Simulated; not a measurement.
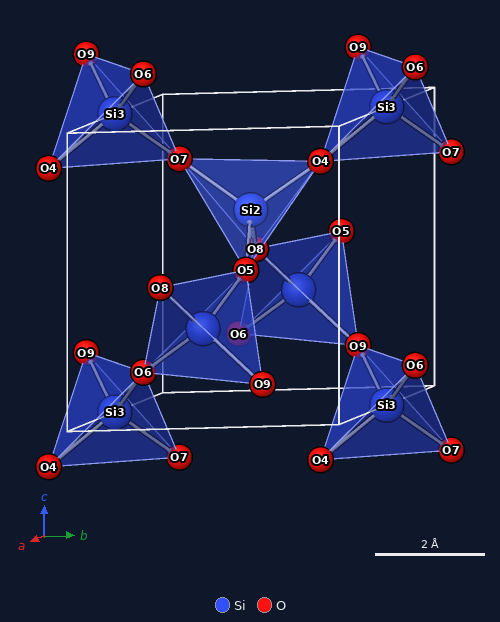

Fig. 1: The structure as given in the input (polyhedral view of the cell of the calculation, seen slightly off an axis; polyhedra are completed across the faces of the cell; atoms are numbered from 1 in the order of the input). An atom can appear more than once, as a periodic image.

## SiO2: a failed or faulty run and its cure

System: SiO2 (P1, 9 atoms in the cell).
Method of the first run: DFT, PBEsol, plane waves, PAW.

The structure derives from a Materials Project entry. Text and figures count atoms from 1; the logs count them from 0 in places.

## Input file, the first run
```yaml
crystal:
  lattice:
    - [5.0802227344, 0.0, 0.0]
    - [-2.5401113672, 4.3996019449, 0.0]
    - [0.0, 0.0, 5.5583697557]
  atoms:
    - { symbol: Si, position: [0.0, 0.5, 0.3333333333] }
    - { symbol: Si, position: [0.5, 0.5, 0.6666666667] }
    - { symbol: Si, position: [0.5, 0.0, 0.0] }
    - { symbol: O, position: [0.5864681633, 0.7869026014, 0.8333333333] }
    - { symbol: O, position: [0.7922545982, 0.5845091965, 0.5] }
    - { symbol: O, position: [0.7922545982, 0.2077454018, 0.1666666667] }
    - { symbol: O, position: [0.4154908035, 0.2077454018, 0.8333333333] }
    - { symbol: O, position: [0.2077454018, 0.4154908035, 0.5] }
    - { symbol: O, position: [0.2077454018, 0.7922545982, 0.1666666667] }
basis:
  ecutwfc: 420
kpoints:
  mp_grid: { grid: [6, 6, 4] }
  KSPACING: 0.3
hamiltonian:
  xc: pbesol
scf:
  occupations: { method: gaussian, width: 0.05 }
  max_iter: 75
output:
  forces: true
  eigenvalues: true
  stress: true
```

Command:
```bash
dft run input.yaml --threads 2 --pin off --max-ram 5120MiB --backend cpu --events-out ev --progress --plain --runs-dir out
```

Hardware: 2 threads of Intel Xeon @ 2.60GHz (Ice Lake), 24 GiB of memory available, shared host.

## Output (the first run)
```
Error: YAML parse error: error: line 20 column 3: unknown field `KSPACING`, expected one of mp_grid, list, band_path, initial_grid, further_shifts
  --> <input>:20:3
   |
18 | kpoints:
19 |   mp_grid: { grid: [6, 6, 4] }
20 |   KSPACING: 0.3
   |   ^ unknown field `KSPACING`, expected one of mp_grid, list, band_path, initial_grid, further_shifts
21 | hamiltonian:
22 |   xc: pbesol
   |
```

Diagnose this run and give a change of the input that cures it.

A setting was made wrong on purpose: a keyword of another program (`kpoints.KSPACING`). The program refused the input: “YAML parse error: error: line 20 column 3: unknown field `KSPACING`, expected one of mp_grid, list, band_path, initial_grid, further_shifts --> <input>:20:3 | 18 | kpoints: 19 | mp_grid: { grid: [6, 6, 4] } 20 | KSPACING: 0.3 | ^ unknown field `KSPACING`, expected one of mp_grid, list, band_path, initial_grid, …”

A run of the same system that converges differs from this input as follows (lines with − go, lines with + come):
```diff
-  KSPACING: 0.3
-  max_iter: 75
```

## Output, shortened to warnings, some set-up lines, iterations and results (the second run)
```
Basis set: ecut = 420 eV, 2461 PW (Γ), exchange–correlation on 72×72×80 points (8 copies of the dense FFT grid, shifted against one another)
Symmetry: 1 space group operations
k-points: 76 of 144 (time reversal used)
Initial density: superposition of atomic densities (neutral atoms: chi_scale 0, normalization atom), corrected by the library's trained network
[...]
SCF iter   1: F=—  HF=-5239.792309 eV  |F-HF|=—  |Δ(HF+E_count)|=         —  Δρ=1.20e-2  dr2=1.35e-1  ethr=1.77e-3  ⟨swp⟩=6.9  Hψ=13880  notcnv=0  defer=53
SCF iter   2: F=—  HF=-5239.754109 eV  |F-HF|=—  |Δ(HF+E_count)|=   3.82e-2  Δρ=1.66e-3  dr2=1.12e-3  ethr=2.81e-4  ⟨swp⟩=2.6  Hψ=5055  notcnv=0  defer=148
SCF iter   3: F=—  HF=-5239.754367 eV  |F-HF|=—  |Δ(HF+E_count)|=   2.58e-4  Δρ=7.08e-4  dr2=3.37e-4  ethr=2.33e-6  ⟨swp⟩=2.0  Hψ=3585  notcnv=0  defer=72
SCF iter   4: F=—  HF=-5239.754536 eV  |F-HF|=—  |Δ(HF+E_count)|=   1.69e-4  Δρ=9.97e-5  dr2=1.34e-5  ethr=7.03e-7  ⟨swp⟩=2.2  Hψ=3965  notcnv=0  defer=72
SCF iter   5: F=—  HF=-5239.754543 eV  |F-HF|=—  |Δ(HF+E_count)|=   7.03e-6  Δρ=1.97e-5  dr2=6.64e-7  ethr=2.79e-8  ⟨swp⟩=2.4  Hψ=3895  notcnv=0  defer=72
SCF iter   6: F=—  HF=-5239.754545 eV  |F-HF|=—  |Δ(HF+E_count)|=   1.50e-6  Δρ=2.06e-5  dr2=3.77e-7  ethr=2.08e-10  ⟨swp⟩=10.4  Hψ=12729  notcnv=0
SCF iter   7: F=-5239.754545 eV  HF=-5239.754545 eV  |F-HF|=1.61e-8  |Δ(HF+E_count)|=   5.72e-8  Δρ=3.06e-6  dr2=7.23e-9  ethr=2.08e-10  ⟨swp⟩=3.2  Hψ=10239  notcnv=0
SCF 1 converged in 7 iterations: F = -5239.754545 eV  dr2 = 7.23e-9
SCF converged after 7 iterations
Free energy (F): -5239.754545 eV
Harris-Foulkes:  -5239.754545 eV  (|F-HF|=1.61e-8)
Internal energy: -5239.754545 eV  (E = F + TS)
E sigma→0 (E₀):  -5239.754545 eV
Fermi energy:    4.454650 eV
--- Per-component energies (eV) ---
  E_band       = -249.599792
  E_kinetic    = 1202.911471
  E_local      = -3173.938356  (includes V_loc(G=0)·N_el)
  E_nonlocal   = 362.908938
  E_hartree    = 1146.860979
  E_xc         = -604.006423
  E_vxc        = -705.151477  (∫ρ·V_xc dr)
  E_paw        = -2418.137233  (= ΣΔE_a)
  E_vpaw       = -230.066941  (= ΣTr[D̂ρ^β])
  E_aug_tail   = 0.015596  (compensation charges beyond the density's cutoff)
  E_ewald      = -1756.675927
  E_core_change = 0.306409  (= ΣΔE_core)
  E_smearing   = -0.000000  (= −TS)
  E_closure    = -0.000000  (closes the sum)
  Σ components = -5239.754545   (vs F -5239.754545, Δ=0.00e0)
--- Forces (eV/Å), atoms counted from 1 ---
  atom   1  Si    -0.01682076    -0.00385715     0.05669205
  atom   2  Si     0.14367235    -0.44900541    -0.35546394
  atom   3  Si     0.34514956    -0.32835816    -0.33443349
  atom   4  O     -0.67532435     1.09339660     0.84252891
  atom   5  O      0.07199183    -0.03671575    -0.08607223
  atom   6  O     -0.00493599    -0.05960844    -0.06367471
  atom   7  O      0.12180272    -0.22685898     0.02833806
  atom   8  O     -0.02934620    -0.00942828    -0.03024634
  atom   9  O      0.04381142     0.02043476    -0.05766930
  max |Σ_I F_I| component: 9.85e-7 eV/Å
--- Stress (GPa, compression-positive) ---
       -0.633566       0.357557       0.278105
        0.357558       0.561206       0.160959
        0.278106       0.160960       0.030387
  P = ⅓ Tr σ = -0.0140 GPa (-0.140 kbar)
```

## The two runs side by side

```tsv
quantity	the first run	the second run
outcome	refused	converged
free energy per atom (eV)	–	−582.1949
gap on the mesh (eV)	–	5.54
pressure (GPa)	–	−0.01
volume per atom (Å³)	–	13.80
largest force (eV/Å)	–	1.537
SCF iterations	–	7
irreducible k-points	–	76
plane waves at Γ	–	2461
```
